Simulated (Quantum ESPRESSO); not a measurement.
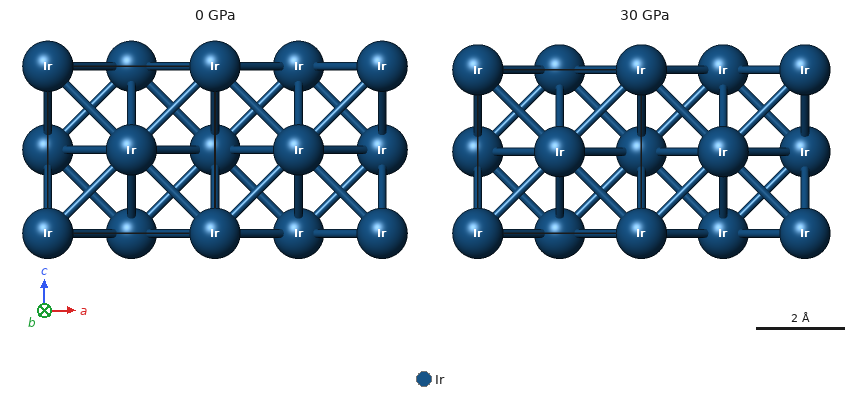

Crystalline Ir (set up in Fm-3m), relaxed (cell and atoms) at several target pressures. The picture shows the first and the last member. The picture is a ball-and-stick view of the conventional cell (4 times the calculation's cell), repeated 2 × 1 × 1 with one cell outlined, seen along the b axis. Lengths and directions refer to the drawn axes.

Computed with Quantum ESPRESSO 7.5: PBEsol, GBRV 1.5 PBEsol. Settings: plane-wave cutoff 707.5 eV; k-point mesh 12 × 12 × 12; occupations fermi-dirac; smearing width 0.05 eV; no spin polarisation.

| pressure (GPa) | volume (Å³/atom) | a (Å) |
| --- | --- | --- |
| 0 | 14.012 | 3.827 |
| 2 | 13.940 | 3.820 |
| 5 | 13.838 | 3.811 |
| 10 | 13.675 | 3.796 |
| 20 | ? | ? |
| 30 | 13.122 | 3.744 |

Fill in the missing row.

Answer. Murnaghan's form V = V₀(1 + B′P/B₀)^(−1/B′), with V₀ = 14.012 Å³ from the row at zero pressure, fits the other rows with B₀ = 387 GPa and B′ = 4.97 (largest miss 0.001 Å³). At 20 GPa it gives 14.012 × (1 + 4.97 × 20/387)^(−1/4.97) = 13.382 Å³ per atom. The calculation gives 13.383 Å³/atom (a = 3.769 Å). The estimate is 0.001 Å³/atom too low. From the first member to the last: Ir–Ir 2.706 → 2.648 Å.

The whole series:

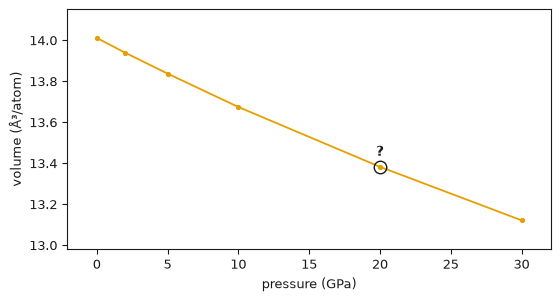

Whether another phase lies lower wasn't checked.

Run times: 6 timed runs behind this (PBEsol cell relaxation) took 20 to 25 s of wall time each (median 21 s), on 2 MPI ranks of Arm Neoverse V1. Launch command: `OMP_NUM_THREADS=1 mpirun -n 2 pw.x -nk 2 -in pw.in > pw.out`. The hosts were shared with other jobs.
